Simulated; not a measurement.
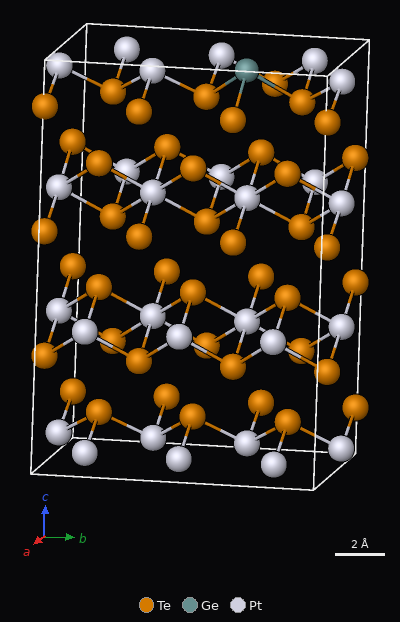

Figure 1. The input geometry (ball-and-stick view of the cell of the calculation, seen slightly off an axis). An atom can appear more than once, as a periodic image.

Run report: GePt23Te36 (charge −1), single-point calculation (part 1 of 3)

The run: single-point calculation of GePt23Te36 (defect cell, 60 atoms in the cell, total charge −1). Method and program: DFT PBE, scalar-relativistic, plane waves, PAW, spin-polarised.

The structure derives from an entry of the Crystallography Open Database.

### Log
```
Engine: dft, aarch64-unknown-linux-gnu
Pseudopotentials: kind: paw
Pseudopotential: Te, paw, valence charge 16, recommended cutoff 420 eV (normal), Te.paw
Pseudopotential: Ge, paw, valence charge 14, recommended cutoff 420 eV (normal), Ge.paw
Pseudopotential: Pt, paw, valence charge 18, recommended cutoff 420 eV (normal), Pt.paw
Functional definition: PBE
  parameter kappa = 0.804
  parameter beta = 0.06672455060314922
  exchange = pbe_x(kappa = kappa, mu = beta*pi^2/3)
  correlation = pbe_c(beta = beta)
Crystal: 60 atoms, lattice volume = 1412.421 Å³
Basis set: ecut = 420 eV, 27615 PW (Γ), exchange–correlation on 96×162×240 points (8 copies of the dense FFT grid, shifted against one another)
Bands: 604, of which v1, the nominal top of the filled ones, is band 503 counted from 1 (502 counted from 0)
Symmetry: 1 space group operations
Space group: P1 (ITA 1), of the structure as read, at distance tolerance 1.1e-4 Å
Magnetic group: BNS 1.1 (UNI 1), of the structure as read, at distance tolerance 1.1e-4 Å
k-points: 2
Non-local potential: Te, projectors of the file, l = 0: 2, l = 1: 2, l = 2: 2, l = 3: 2
Non-local potential: Ge, projectors of the file, l = 0: 2, l = 1: 2, l = 2: 3, l = 3: 1
Non-local potential: Pt, projectors of the file, l = 0: 3, l = 1: 2, l = 2: 2, l = 3: 1
PAW form: soft (Blöchl's): semilocal exchange-correlation on the pseudo side does not see the compensation charge
PAW one-centre angular grid: Te, 590 points (default); XC on 64 Gauss nodes
PAW one-centre angular grid: Ge, 590 points (default); XC on 64 Gauss nodes
PAW one-centre angular grid: Pt, 590 points (default); XC on 64 Gauss nodes
Initial density: superposition of atomic densities (chi_scale 0.1, normalization cell)
Starting moments: Σ|m| = 1.4 μB on 7 of 60 sites
Initial wavefunctions: pseudopotential atomic-orbital guess
Functional: x = pbe(κ = 0.804, μ = 0.2195149727645171), c = pbe(β = 0.06672455060314922)
SCF iter   1: F=—  HF=-543616.862729 eV  |F-HF|=—  |Δ(HF+E_count)|=         —  Δρ=2.89e-2 (↑2.89e-2 ↓2.85e-2)  dr2=4.44e1  dr2_m=4.64e-2  M=0.063 μB ∫|m|=0.203 μB  β_m=0.30  ethr=3.10e-3  ⟨swp⟩=6.0  Hψ=8816  notcnv=0  defer=51
Mixer restart at iter 1: flushing history
preconditioner: auto → Resta (q_TF=auto, 2.578 Å⁻¹)  ε∞=6.7  [insulator: Δε(μ)=0.097 eV  Ē_g=8.769 eV  σ=0.050 eV  W_gap=0.82  n_scr=406 (ndim 8)  ℏωp=21.0 eV  f_vac=0.004  D(μ)=10.03/eV (n_scr^D=38)  ε∞_Penn≈6.7]
spin=Collinear: Resta preconditioning applied to the charge; magnetization (m = ρ↑ − ρ↓) channel mixes plain (no charge-response kernel on spin).
SCF iter   2: F=—  HF=-543610.542770 eV  |F-HF|=—  |Δ(HF+E_count)|=    6.32e0  Δρ=1.57e-2 (↑1.57e-2 ↓1.53e-2)  dr2=8.65e0  dr2_m=2.41e-2  M=0.025 μB ∫|m|=0.163 μB  β_m=0.40  ethr=3.10e-3  ⟨swp⟩=2.0  Hψ=3238  notcnv=0  defer=358
SCF iter   3: F=—  HF=-543609.423499 eV  |F-HF|=—  |Δ(HF+E_count)|=    1.12e0  Δρ=7.24e-3 (↑7.24e-3 ↓7.15e-3)  dr2=2.97e0  dr2_m=6.04e-3  M=0.024 μB ∫|m|=0.089 μB  β_m=0.58  ethr=8.61e-4  ⟨swp⟩=2.0  Hψ=3096  notcnv=0  defer=360
SCF iter   4: F=—  HF=-543609.271508 eV  |F-HF|=—  |Δ(HF+E_count)|=   1.52e-1  Δρ=3.72e-3 (↑3.72e-3 ↓3.68e-3)  dr2=1.47e0  dr2_m=1.04e-3  M=0.013 μB ∫|m|=0.048 μB  β_m=0.70  ethr=2.96e-4  ⟨swp⟩=2.0  Hψ=2640  notcnv=0  defer=360
SCF iter   5: F=—  HF=-543609.195600 eV  |F-HF|=—  |Δ(HF+E_count)|=   7.59e-2  Δρ=1.08e-3 (↑1.08e-3 ↓1.05e-3)  dr2=1.06e-1  dr2_m=3.84e-5  M=0.003 μB ∫|m|=0.014 μB  β_m=0.68  ethr=1.47e-4  ⟨swp⟩=2.0  Hψ=2638  notcnv=0  defer=360
SCF iter   6: F=—  HF=-543609.197677 eV  |F-HF|=—  |Δ(HF+E_count)|=   2.08e-3  Δρ=3.22e-4 (↑3.20e-4 ↓3.22e-4)  dr2=1.64e-2  dr2_m=1.97e-6  M=0.001 μB ∫|m|=0.004 μB  β_m=0.73  ethr=1.06e-5  ⟨swp⟩=2.0  Hψ=2994  notcnv=0  defer=360
SCF iter   7: F=—  HF=-543609.200107 eV  |F-HF|=—  |Δ(HF+E_count)|=   2.43e-3  Δρ=1.84e-4 (↑1.84e-4 ↓1.83e-4)  dr2=7.58e-3  dr2_m=7.87e-7  M=0.000 μB ∫|m|=0.002 μB  β_m=0.79  ethr=1.63e-6  ⟨swp⟩=1.0  Hψ=2416  notcnv=0  defer=360
SCF iter   8: F=—  HF=-543609.201052 eV  |F-HF|=—  |Δ(HF+E_count)|=   9.46e-4  Δρ=1.10e-4 (↑1.10e-4 ↓1.10e-4)  dr2=1.87e-3  dr2_m=1.37e-7  M=0.000 μB ∫|m|=0.001 μB  β_m=0.76  ethr=7.54e-7  ⟨swp⟩=1.0  Hψ=2416  notcnv=0  defer=360
SCF iter   9: F=—  HF=-543609.201154 eV  |F-HF|=—  |Δ(HF+E_count)|=   1.01e-4  Δρ=4.21e-5 (↑4.21e-5 ↓4.17e-5)  dr2=2.21e-4  dr2_m=2.79e-8  M=-0.000 μB ∫|m|=0.000 μB  β_m=0.76  ethr=1.86e-7  ⟨swp⟩=2.0  Hψ=2942  notcnv=0  defer=360
SCF iter  10: F=—  HF=-543609.201208 eV  |F-HF|=—  |Δ(HF+E_count)|=   5.42e-5  Δρ=2.61e-5 (↑2.61e-5 ↓2.60e-5)  dr2=9.57e-5  dr2_m=2.33e-9  M=-0.000 μB ∫|m|=0.000 μB  β_m=0.65  ethr=2.20e-8  ⟨swp⟩=2.0  Hψ=3186  notcnv=0  defer=360
SCF iter  11: F=—  HF=-543609.201209 eV  |F-HF|=—  |Δ(HF+E_count)|=   8.92e-7  Δρ=1.02e-5 (↑1.02e-5 ↓1.02e-5)  dr2=1.29e-5  dr2_m=5.29e-10  M=-0.000 μB ∫|m|=0.000 μB  β_m=0.64  ethr=9.53e-9  ⟨swp⟩=2.0  Hψ=2800  notcnv=0  defer=360
SCF iter  12: F=—  HF=-543609.201213 eV  |F-HF|=—  |Δ(HF+E_count)|=   3.93e-6  Δρ=4.95e-6 (↑4.95e-6 ↓4.95e-6)  dr2=4.35e-6  dr2_m=2.05e-10  M=-0.000 μB ∫|m|=0.000 μB  β_m=0.82  ethr=1.29e-9  ⟨swp⟩=2.0  Hψ=2908  notcnv=0  defer=360
SCF iter  13: F=—  HF=-543609.201214 eV  |F-HF|=—  |Δ(HF+E_count)|=   1.43e-6  Δρ=2.85e-6 (↑2.85e-6 ↓2.85e-6)  dr2=6.64e-6  dr2_m=2.17e-11  M=-0.000 μB ∫|m|=0.000 μB  β_m=0.82  ethr=4.33e-10  ⟨swp⟩=2.0  Hψ=3184  notcnv=0  defer=360
SCF iter  14: F=—  HF=-543609.201214 eV  |F-HF|=—  |Δ(HF+E_count)|=   3.04e-7  Δρ=1.33e-6 (↑1.33e-6 ↓1.33e-6)  dr2=9.15e-7  dr2_m=2.80e-12  M=-0.000 μB ∫|m|=0.000 μB  β_m=0.75  ethr=4.33e-10  ⟨swp⟩=1.0  Hψ=2416  notcnv=0  defer=360
SCF iter  15: F=—  HF=-543609.201214 eV  |F-HF|=—  |Δ(HF+E_count)|=   9.24e-8  Δρ=6.84e-7 (↑6.84e-7 ↓6.83e-7)  dr2=8.33e-8  dr2_m=6.08e-13  M=-0.000 μB ∫|m|=0.000 μB  β_m=0.74  ethr=9.10e-11  ⟨swp⟩=1.0  Hψ=2416  notcnv=0  defer=360
SCF iter  16: F=-543609.201214 eV  HF=-543609.201214 eV  |F-HF|=3.68e-8  |Δ(HF+E_count)|=   3.75e-8  Δρ=4.78e-7 (↑4.78e-7 ↓4.75e-7)  dr2=4.47e-8  dr2_m=3.02e-13  M=-0.000 μB ∫|m|=0.000 μB  ethr=8.29e-12  ⟨swp⟩=10.8  Hψ=11619  notcnv=0
SCF 1 converged in 16 iterations: F = -543609.201214 eV  dr2 = 4.47e-8
  greatest PAW one-centre occupation: 1.000 electrons in one spin orbital (limit 2), on the Pt atom at site 50 (counted from 0), in its partial waves of l = 0
```

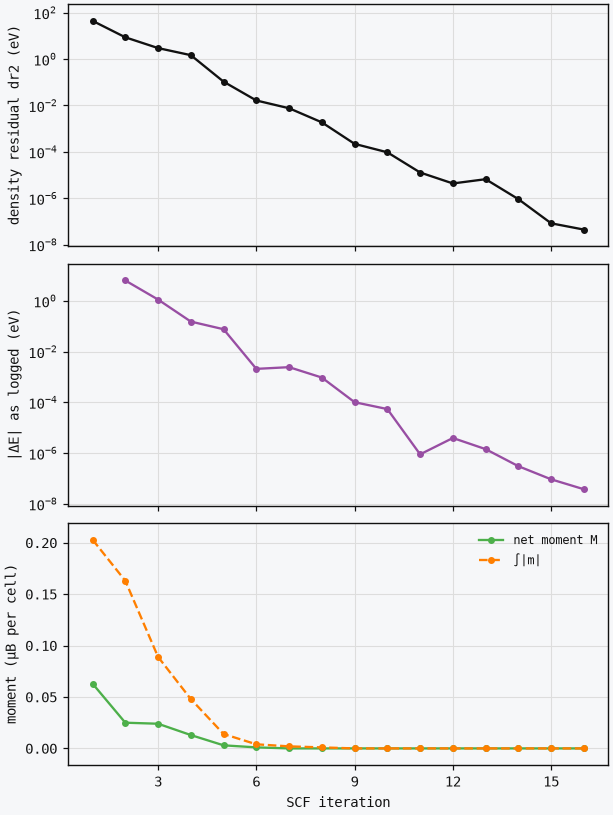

Figure 2. Convergence of the self-consistent field: density residual dr2, size of the energy change and magnetic moment against the SCF iteration. The residual falls almost steadily, with no more than small rises. The net moment stays at 0.0 μB per cell, and ∫|m| falls to zero.

```
WARN: the starting moments were not kept: the SCF closed with an absolute magnetisation of 3.5e-6 μB, where they sum to 1.4 μB in size (7 sites). That is at most 0.1 of that sum. Measured as dr2_m measures the in/out step, that magnetisation stands 8.1e-14 eV from none, at or under the dr2_threshold of 1.0e-7 eV: it is no larger than a step whose dr2_m would equal this threshold. The system may hold no moment; this SCF shows only that its start led to no more than that. To try another start: raise the starting moments (crystal.atoms[].spin, magnetization.per_species, magnetization.initial_magnetization, or on a non-collinear deck that types none of these the spinor_matrix: blocks that start its atoms; where the total moment is fixed, keep their sum and leave initial_magnetization as it is; typed ones take the place of any that the run laid by itself, positive ones on a crystal's lanthanoids without a Hubbard term where scf.initial_density.shell_occupations: [] is typed) or, if the notice of its spin-set hold's release reads "site moments contracting" or "site moments show no strong build", lengthen the hold (scf.mixing.spin_hold: { on: { confirm: 4 } }). Each may lead to a state that holds a moment. A second SCF, from the converged charge density, with the starting moments and any scf.initial_density.shell_occupations laid on it anew, would have followed, and was not run: the deck does not ask for one (magnetization.retry_lost_moments is false, the default). To let it run, set magnetization.retry_lost_moments: true and run the deck again, where that key's refused combinations let it; where memory then withholds it, that run's warning says so.
SCF converged after 16 iterations
Magnetization: -0.0000 μB (502.5000 up, 502.5000 down)
Absolute magnetization: 0.0000 μB (∫|ρ↑−ρ↓|, with the PAW one-centre terms)
Spin contamination: 0.0000 ħ² per cell (⟨S²⟩ above its minimum at these occupations)
Per-site moments (μB) at R_I (Å): [(1.0075420081711913e-8, 1.1031443105174812), (3.3636413133795192e-9, 1.1042164958332588), (-1.9258074620098765e-8, 1.1035812801260336), (-3.4137767446598667e-9, 1.1042157033468123), (-2.8067656031250612e-8, 1.1037070070281738), (-3.0140094613579325e-8, 1.1028113725611306), (-1.1498168419258433e-8, 1.1037460260306302), (-1.1881950879154624e-8, 1.1065605200740443), (-1.2576252086865843e-9, 1.1039461889360578), (-2.896471363061772e-8, 1.1064251458691508), (1.5007751243985797e-8, 1.1039591401349704), (9.968658641901997e-9, 1.1040329871030365), (-1.0220781222889622e-7, 1.0834675749814424), (-4.9663848786858256e-8, 1.0779041428776022), (1.4670523839019147e-8, 1.0792626032372705), (-1.0106898969939957e-7, 1.0777761779938564), (2.76173872116126e-8, 1.07947363058586), (8.009599835344324e-9, 1.0772986768240933), (1.0485297167160241e-8, 1.0801585062190757), (-6.958585392452146e-9, 1.0784583636334362), (-5.200039304314575e-8, 1.0694460483646533), (1.9560330005060175e-8, 1.078248979613311), (-9.227414643676347e-8, 1.0695799091864855), (-6.579616040759656e-8, 1.083557611703442), (-1.2354758665965251e-8, 1.1084207076420407), (8.736180545825822e-9, 1.1077092956012526), (1.067064890603932e-8, 1.1104916850775042), (2.2524393863720604e-9, 1.1078314594759), (6.379182705071848e-9, 1.110210641194571), (9.53572545747626e-9, 1.1114056855089487), (4.1207882838303376e-8, 1.1115068518961262), (8.038129681822932e-9, 1.110799161205753), (1.2005090358719616e-8, 1.1140624288315488), (1.59694759717202e-8, 1.110579951991708), (-1.362822264974774e-9, 1.113956287924954), (-9.537599698059332e-10, 1.108022692464453), (8.26937223104334e-9, 1.063335918856962), (-2.7254267384251526e-8, 1.0779041428776022), (1.3269595223308642e-8, 1.0783449984947433), (-1.5547827669531458e-8, 1.0777761779938564), (1.5721883355068144e-8, 1.0779331287958338), (3.896298955437437e-9, 1.0772986768240933), (1.9782735329647373e-8, 1.0801585062190757), (-1.1438185834526321e-8, 1.063335918856962), (-6.066349046591043e-9, 1.0744147926989056), (7.096956385596894e-9, 1.0636851222068786), (-1.429409691362563e-8, 1.0745144165321208), (2.8631326269476185e-8, 1.0694460483646533), (2.0607662246438133e-9, 1.1076231049836374), (-6.14058084431036e-9, 1.1032028722165341), (-1.7734754059301568e-8, 1.1028113725611306), (-6.654623929620429e-9, 1.1031443105174812), (-4.605372138444512e-9, 1.1028630241272472), (6.356430057571753e-9, 1.1080923562626654), (-1.3546761009196794e-9, 1.1064251458691508), (-8.697616192192467e-9, 1.1038262849767826), (5.393880101867068e-9, 1.1041230874427772), (-3.6509313852344964e-9, 1.1037460260306302), (-1.6773958083653246e-9, 1.1040329871030365), (-2.484930298872832e-8, 1.1039461889360578)]
Free energy (F): -543609.201214 eV
Harris-Foulkes:  -543609.201214 eV  (|F-HF|=3.68e-8)
Internal energy: -543609.187945 eV  (E = F + TS)
E sigma→0 (E₀):  -543609.194580 eV
Entropy (-TS):   -0.013269 eV (-0.221 meV/atom)
Fermi energy:    14.105471 eV
--- Per-component energies (eV) ---
  E_band       = -13622.514238
  E_kinetic    = 21361.342837
  E_local      = -95427.315289  (includes V_loc(G=0)·N_el)
  E_nonlocal   = -6164.755431
  E_hartree    = 49050.549255
  E_xc         = -10615.495522
  E_vxc        = -10839.400788  (∫ρ·V_xc dr)
  E_paw        = -387321.721599  (= ΣΔE_a)
  E_vpaw       = -20653.484574  (= ΣTr[D̂ρ^β])
  E_aug_tail   = -0.001346  (compensation charges beyond the density's cutoff)
  E_ewald      = -114491.790851
  E_smearing   = -0.013269  (= −TS)
  E_closure    = 0.000000  (closes the sum)
  E_deformation_potential = -18.992890  (in the stress; not in F)
  Σ components = -543609.201214   (vs F -543609.201214, Δ=0.00e0)
```

Run time: the run behind this (60 atoms in its input) took 5.3 min (wall time) on 8 threads of Arm Neoverse N1, with a peak memory of 11 GiB. Command: `dft run input.yaml --threads 8 --pin off --max-ram 16384MiB --backend cpu --events-out ev --progress --plain --runs-dir out`. The host was shared, so the time is rough. The program was a development build.
